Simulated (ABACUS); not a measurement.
## Electronic-structure run of Hf

The run: band-structure run of Hf (Im-3m, 1 atom in the cell). Method and program: Kohn-Sham DFT of a periodic cell, PBE, PseudoDojo NC SR 0.5 PBE standard, no spin polarisation (ABACUS 3.10.1).

The structure derives from an entry of the Crystallography Open Database. It belongs to a series of runs on one base structure; here: bands on the converged density.

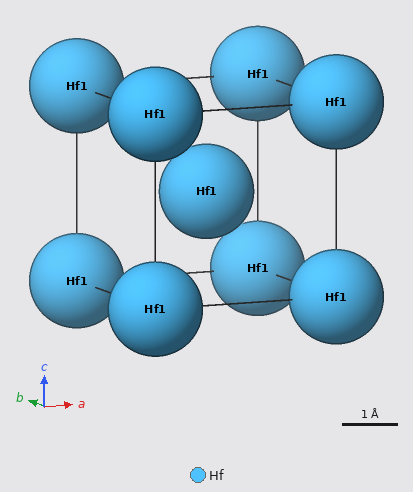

Fig. 1: The structure (spheres-only view of the cell 2 times as large as that of the calculation, set on its symmetry axes, seen slightly off an axis; atoms are numbered from 1 in the order of the input).

Input
```
INPUT_PARAMETERS
suffix              Hf
calculation         nscf
basis_type          lcao
pseudo_dir          ./
orbital_dir         ./
symmetry            -1
dft_functional      pbe
ecutwfc             100.0
pseudo_rcut         10
nspin               1
nbands              16
ks_solver           genelpa
smearing_method     fd
smearing_sigma      0.00367493
scf_thr             1e-07
scf_nmax            100
mixing_type         broyden
mixing_beta         0.7
init_chg            file
out_band            1
```

File STRU
```
ATOMIC_SPECIES
Hf 178.4900 Hf.upf

NUMERICAL_ORBITAL
Hf_confined-atom_8au_3s2p2d1f.orb

LATTICE_CONSTANT
1.8897261246

LATTICE_VECTORS
1.8050000000 1.8050000000 1.8050000000
-1.8050000000 1.8050000000 1.8050000000
-1.8050000000 -1.8050000000 1.8050000000

ATOMIC_POSITIONS
Direct

Hf
0.0
1
0.0000000000 0.0000000000 0.0000000000 1 1 1
```

File KPT
```
K_POINTS
8
Line
0.00000000 0.00000000 0.00000000 10 // G
-0.50000000 -0.50000000 -0.50000000 10 // H
0.00000000 0.00000000 -0.50000000 10 // N
0.00000000 0.00000000 0.00000000 10 // G
-0.25000000 0.25000000 -0.25000000 10 // P
-0.50000000 -0.50000000 -0.50000000 1 // H
-0.25000000 0.25000000 -0.25000000 10 // P
0.00000000 0.00000000 -0.50000000 1 // N
```

Machine: 4 threads of Intel Xeon @ 2.90GHz (Ice Lake), 64 GiB of memory available, shared host.

Launch command:
```bash
OMP_NUM_THREADS=1 mpirun -np 4 abacus > log
```

The program's output
```
ABACUS v3.10.1

               Atomic-orbital Based Ab-initio Computation at UStc

 ------------------------------------------------------------------------------------

 READING GENERAL INFORMATION
                           global_out_dir = OUT.Hf/
                           global_in_card = INPUT
                               pseudo_dir = ./
                              orbital_dir = ./
                                    DSIZE = 4
                                    GSIZE = 1

 READING UNITCELL INFORMATION
                                    ntype = 1
                  lattice constant (Bohr) = 1.88973
              lattice constant (Angstrom) = 1

 READING ATOM TYPE 1
                               atom label = Hf
                      L=0, number of zeta = 3
                      L=1, number of zeta = 2
                      L=2, number of zeta = 2
                      L=3, number of zeta = 1
             number of atom for this type = 1

                        TOTAL ATOM NUMBER = 1
DIRECT COORDINATES
    atom                   x                   y                   z     mag                  vx                  vy                  vz
taud_Hf1            0.0000000000        0.0000000000        0.0000000000  0.0000        0.0000000000        0.0000000000        0.0000000000

                          Volume (Bohr^3) = 158.741
                             Volume (A^3) = 23.5229

 Lattice vectors: (Cartesian coordinate: in unit of a_0)
               +1.805              +1.805              +1.805
               -1.805              +1.805              +1.805
               -1.805              -1.805              +1.805
 Reciprocal vectors: (Cartesian coordinate: in unit of 2 pi/a_0)
            +0.277008                  -0           +0.277008
            -0.277008           +0.277008                  -0
                   +0           -0.277008           +0.277008
 The esolver type has been set to : ksdft_lcao

                PAO radial cut off (Bohr) = 10

 Read in pseudopotential file is Hf.upf
                     pseudopotential type = NC
          exchange-correlation functional = PBE
                 nonlocal core correction = 1
                        valence electrons = 12
                                     lmax = 3
                           number of zeta = 4
                     number of projectors = 8
                           L of projector = 0
                           L of projector = 0
                           L of projector = 1
                           L of projector = 1
                           L of projector = 2
                           L of projector = 2
                           L of projector = 3
                           L of projector = 3
     initial pseudo atomic orbital number = 10

 SETUP THE ELECTRONS NUMBER
            electron number of element Hf = 12
      total electron number of element Hf = 12
            AUTOSET number of electrons:  = 12
                           occupied bands = 6
                                   NLOCAL = 26
                                   NBANDS = 16
                                   NBANDS = 16
                                   NLOCAL = 26

%%%%%%%%%%%%%%%%%%%%%%%%%%%%%%%%%%%%%%%%%%%%%%%%%%%%%%%%%%%%%%%%%%%%%%%%%%%%%%%%%%%%%%%%%%%%%%%%%%%%%%%%%%
 Warning: the number of valence electrons in pseudopotential > 4 for Hf: [Xe] 4f14 5d2 6s2
 Pseudopotentials with additional electrons can yield (more) accurate outcomes, but may be less efficient.
 If you're confident that your chosen pseudopotential is appropriate, you can safely ignore this warning.
%%%%%%%%%%%%%%%%%%%%%%%%%%%%%%%%%%%%%%%%%%%%%%%%%%%%%%%%%%%%%%%%%%%%%%%%%%%%%%%%%%%%%%%%%%%%%%%%%%%%%%%%%%

 SETUP THE PLANE WAVE BASIS
 energy cutoff for charge/potential (unit:Ry) = 400
            fft grid for charge/potential = [ 40, 40, 40 ]
                        fft grid division = [ 5, 5, 5 ]
        big fft grid for charge/potential = [ 8, 8, 8 ]
                                     nbxx = 128
                                     nrxx = 16000

 SETUP PLANE WAVES FOR CHARGE/POTENTIAL
                    number of plane waves = 21457
                         number of sticks = 1043

 PARALLEL PW FOR CHARGE/POTENTIAL
     PROC   COLUMNS(POT)             PW
        1            261           5365
        2            261           5365
        3            260           5363
        4            261           5364
 --------------- sum -------------------
        4           1043          21457
                            number of |g| = 217
                                  max |g| = 36.0648
                                  min |g| = 0.153467

----------- Double Check Mixing Parameters Begin ------------
mixing_type: broyden
mixing_beta: 0.7
mixing_gg0: 1
mixing_gg0_min: 0.1
mixing_ndim: 8
----------- Double Check Mixing Parameters End ------------

 SETUP K-POINTS
                                    nspin = 1
                                   nkstot = 62
K-POINTS DIRECT COORDINATES
 KPOINTS    DIRECT_X    DIRECT_Y    DIRECT_Z  WEIGHT
       1  0.00000000  0.00000000  0.00000000  1.0000
       2 -0.05000000 -0.05000000 -0.05000000  1.0000
       3 -0.10000000 -0.10000000 -0.10000000  1.0000
       4 -0.15000000 -0.15000000 -0.15000000  1.0000
       5 -0.20000000 -0.20000000 -0.20000000  1.0000
       6 -0.25000000 -0.25000000 -0.25000000  1.0000
       7 -0.30000000 -0.30000000 -0.30000000  1.0000
       8 -0.35000000 -0.35000000 -0.35000000  1.0000
       9 -0.40000000 -0.40000000 -0.40000000  1.0000
      10 -0.45000000 -0.45000000 -0.45000000  1.0000
      11 -0.50000000 -0.50000000 -0.50000000  1.0000
      12 -0.45000000 -0.45000000 -0.50000000  1.0000
      13 -0.40000000 -0.40000000 -0.50000000  1.0000
      14 -0.35000000 -0.35000000 -0.50000000  1.0000
      15 -0.30000000 -0.30000000 -0.50000000  1.0000
      16 -0.25000000 -0.25000000 -0.50000000  1.0000
      17 -0.20000000 -0.20000000 -0.50000000  1.0000
      18 -0.15000000 -0.15000000 -0.50000000  1.0000
      19 -0.10000000 -0.10000000 -0.50000000  1.0000
      20 -0.05000000 -0.05000000 -0.50000000  1.0000
      21  0.00000000  0.00000000 -0.50000000  1.0000
      22  0.00000000  0.00000000 -0.45000000  1.0000
      23  0.00000000  0.00000000 -0.40000000  1.0000
      24  0.00000000  0.00000000 -0.35000000  1.0000
      25  0.00000000  0.00000000 -0.30000000  1.0000
      26  0.00000000  0.00000000 -0.25000000  1.0000
      27  0.00000000  0.00000000 -0.20000000  1.0000
      28  0.00000000  0.00000000 -0.15000000  1.0000
      29  0.00000000  0.00000000 -0.10000000  1.0000
      30  0.00000000  0.00000000 -0.05000000  1.0000
[... 32 further k points ...]

           k-point number in this process = 62
       minimum distributed K point number = 62

[... K-POINTS CARTESIAN COORDINATES: 62 rows ...]

[... K-POINTS DIRECT COORDINATES: 62 rows ...]

 SETUP PLANE WAVES FOR WAVE FUNCTIONS
     energy cutoff for wavefunc (unit:Ry) = 100
              fft grid for wave functions = [ 40, 40, 40 ]
                    number of plane waves = 3511
                         number of sticks = 311

 PARALLEL PW FOR WAVE FUNCTIONS
     PROC   COLUMNS(POT)             PW
        1             77            877
        2             78            878
        3             78            878
        4             78            878
 --------------- sum -------------------
        4            311           3511

 SET NONLOCAL PSEUDOPOTENTIAL PROJECTORS
 max number of nonlocal projetors among all species is 8

 -------------------------------------------
 NONSELF-CONSISTENT
 -------------------------------------------

 SETUP SEARCHING RADIUS FOR PROGRAM TO SEARCH ADJACENT ATOMS
                  longest orb rcut (Bohr) = 8
   longest nonlocal projector rcut (Bohr) = 2.46
                     search radius (Bohr) = 20.9
              searching radius is (Bohr)) = 20.9
         searching radius unit is (Bohr)) = 1.89
                         PeriodicBoundary = 1
                        Radius(unit:lat0) = 11.1
                                   glayer = [ 6, 6, 6 ]
                             glayer_minus = [ 5, 5, 5 ]

Find the coordinate range of the input atom(unit:lat0).
                                  min_tau = [ -27.1, -27.1, -27.1 ]
                                  max_tau = [ 27.1, 27.1, 27.1 ]
                                BoxNumber = [ 11, 11, 11 ]

 SETUP EXTENDED REAL SPACE GRID FOR GRID INTEGRATION
                          real space grid = [ 40, 40, 40 ]
                 big cell numbers in grid = [ 8, 8, 8 ]
             meshcell numbers in big cell = [ 5, 5, 5 ]
                        extended fft grid = [ 14, 14, 14 ]
                dimension of extened grid = [ 37, 37, 37 ]
                            UnitCellTotal = 125
              Atom number in sub-FFT-grid = 1
    Local orbitals number in sub-FFT-grid = 26
                                ParaV.nnr = 25181
                                 init_chg = file
 try to read charge from file
 Read in the charge density: OUT.Hf//Hf-CHARGE-DENSITY.restart

 LCAO ALGORITHM --------------- ION=   1  ELEC=   1--------------------------------
[... levels at 62 k points of this process ...]

 Density error is 0.00000000000
----------------------------------------------------------
     Energy           Rydberg                 eV
----------------------------------------------------------
 E_KohnSham     -112.8702241489      -1535.6781829625
 E_KS(sigma->0) -112.8700465317      -1535.6757663558
 E_Harris       -112.8702241489      -1535.6781829625
 E_band         -11.1268999338       -151.3892401755
 E_one_elec     -22.2348512995       -302.5206718564
 E_Hartree      14.6382372893        199.1634358102
 E_xc           -28.4546636135       -387.1455598164
 E_Ewald        -76.8185912907       -1045.1705538864
 E_entropy(-TS) -0.0003552345        -0.0048332135
 E_descf        0.0000000000         0.0000000000
 E_exx          0.0000000000         0.0000000000
 E_Fermi        0.9974121847         13.5704889667
----------------------------------------------------------

 charge density convergence is achieved
 final etot is -1535.6781830 eV
 EFERMI = 13.570488967 eV

 STATE ENERGY(eV) AND OCCUPATIONS    NSPIN == 1
 1/62 kpoint (Cartesian) = 0.0000 0.0000 0.0000 (668 pws)
       1       -48.2726      0.0322581
       2       -16.5446      0.0322581
       3       -16.5446      0.0322581
       4       -16.5446      0.0322581
       5        6.61060      0.0322581
       6        14.9761    1.99426e-14
       7        14.9761    1.99426e-14
       8        14.9761    1.99426e-14
       9        17.6517    1.14712e-37
      10        17.6517    1.14712e-37
      11        26.5148        0.00000
      12        26.5148        0.00000
      13        26.5148        0.00000
      14        36.5722        0.00000
      15        36.5722        0.00000
      16        36.5722        0.00000

 2/62 kpoint (Cartesian) = 0.0000 0.0000 -0.027701 (672 pws)
       1       -48.2700      0.0322581
       2       -16.5689      0.0322581
       3       -16.5560      0.0322581
       4       -16.5560      0.0322581
       5        6.78498      0.0322581
       6        14.9394    4.15772e-14
       7        14.9394    4.15772e-14
       8        15.0614    3.61882e-15
       9        17.3403    5.80875e-35
      10        17.7624    1.25403e-38
      11        26.8453        0.00000
      12        26.8453        0.00000
      13        26.8456        0.00000
      14        34.1803        0.00000
      15        36.3564        0.00000
      16        36.3564        0.00000

 3/62 kpoint (Cartesian) = 0.0000 0.0000 -0.055402 (670 pws)
       1       -48.2625      0.0322581
       2       -16.6355      0.0322581
       3       -16.5891      0.0322581
       4       -16.5891      0.0322581
       5        7.29290      0.0322581
       6        14.8629    1.91649e-13
       7        14.8629    1.91649e-13
       8        15.3153    2.25509e-17
       9        16.5463    4.57910e-28
      10        18.0450    4.40370e-41
      11        27.6629        0.00000
      12        27.7817        0.00000
      13        27.7817        0.00000
      14        31.0438        0.00000
      15        35.6280        0.00000
      16        35.6280        0.00000

 4/62 kpoint (Cartesian) = 0.0000 0.0000 -0.083102 (661 pws)
       1       -48.2511      0.0322581
       2       -16.7280      0.0322581
       3       -16.6413      0.0322581
       4       -16.6413      0.0322581
       5        8.08482      0.0322581
       6        14.8291    3.77131e-13
       7        14.8291    3.77131e-13
       8        15.5290    3.14073e-19
       9        15.7308    5.55482e-21
      10        18.3518    9.53042e-44
      11        28.1416        0.00000
      12        28.6604        0.00000
      13        29.1522        0.00000
      14        29.1522        0.00000
      15        34.3550        0.00000
      16        34.3550        0.00000

 5/62 kpoint (Cartesian) = 0.0000 0.0000 -0.11080 (661 pws)
       1       -48.2372      0.0322581
       2       -16.8259      0.0322581
       3       -16.7080      0.0322581
       4       -16.7080      0.0322581
       5        9.07716      0.0322581
       6        14.4810    3.98538e-10
       7        14.9233    5.73681e-14
       8        14.9233    5.73681e-14
       9        16.2931    7.25119e-26
      10        18.4938    5.56743e-45
      11        26.3108        0.00000
      12        29.6399        0.00000
      13        30.3143        0.00000
      14        30.3143        0.00000
      15        33.2561        0.00000
      16        33.2561        0.00000

 6/62 kpoint (Cartesian) = 0.0000 0.0000 -0.13850 (656 pws)
       1       -48.2223      0.0322581
       2       -16.9115      0.0322581
       3       -16.7829      0.0322581
       4       -16.7829      0.0322581
       5        10.1398      0.0322581
       6        13.5101      0.0248411
       7        15.2054    2.03283e-16
       8        15.2054    2.03283e-16
       9        16.9762    8.45849e-32
      10        18.2038    1.83883e-42
      11        25.8226        0.00000
      12        29.4100        0.00000
      13        29.4100        0.00000
      14        30.5249        0.00000
      15        34.4083        0.00000
      16        34.4083        0.00000

[... levels at 56 further k points ...]

 --------------------------------------------
 !FINAL_ETOT_IS -1535.678182962545 eV
 --------------------------------------------

 Output bands in file: OUT.Hf/BANDS_1.dat
```

Standard output
```
ABACUS v3.10.1

               Atomic-orbital Based Ab-initio Computation at UStc

%%%%%%%%%%%%%%%%%%%%%%%%%%%%%%%%%%%%%%%%%%%%%%%%%%%%%%%%%%%%%%%%%%%%%%%%%%%%%%%%%%%%%%%%%%%%%%%%%%%%%%%%%
 Warning: the number of valence electrons in pseudopotential > 4 for Hf: [Xe] 4f14 5d2 6s2
 Pseudopotentials with additional electrons can yield (more) accurate outcomes, but may be less efficient.
 If you're confident that your chosen pseudopotential is appropriate, you can safely ignore this warning.
%%%%%%%%%%%%%%%%%%%%%%%%%%%%%%%%%%%%%%%%%%%%%%%%%%%%%%%%%%%%%%%%%%%%%%%%%%%%%%%%%%%%%%%%%%%%%%%%%%%%%%%%%

 UNIFORM GRID DIM        : 40 * 40 * 40
 UNIFORM GRID DIM(BIG)   : 8 * 8 * 8
 ---------------------------------------------------------
 ---------------------------------------------------------
 SPIN    KPOINTS         PROCESSORS  THREADS     NBASE
 1       62              4           4           26
 ---------------------------------------------------------
 Use Systematically Improvable Atomic bases
 ---------------------------------------------------------
 ELEMENT ORBITALS        NBASE       NATOM       XC
 Hf      3s2p2d1f-8au    26          1
 ---------------------------------------------------------
 Initial plane wave basis and FFT box
 ---------------------------------------------------------
 -------------------------------------------
 NONSELF-CONSISTENT :
 -------------------------------------------
 START CHARGE      : file
 ITER       ETOT/eV          EDIFF/eV         DRHO     TIME/s
 GE1     -1.53567818e+03   0.00000000e+00   0.0000e+00   0.37
```

Results in brief

```csv
quantity,value
outcome,converged
space group (tolerance 0.01 Å),Im-3m (229)
electrons treated,12
Fermi energy of the self-consistent step,13.520 eV
wall time,0.74 s (CPU time 2.5 s)
peak memory,0.36 GiB
```

Notes

Points of doubt noted for this run: home made orbitals. Spin–orbit coupling is left out, which matters for Hf.
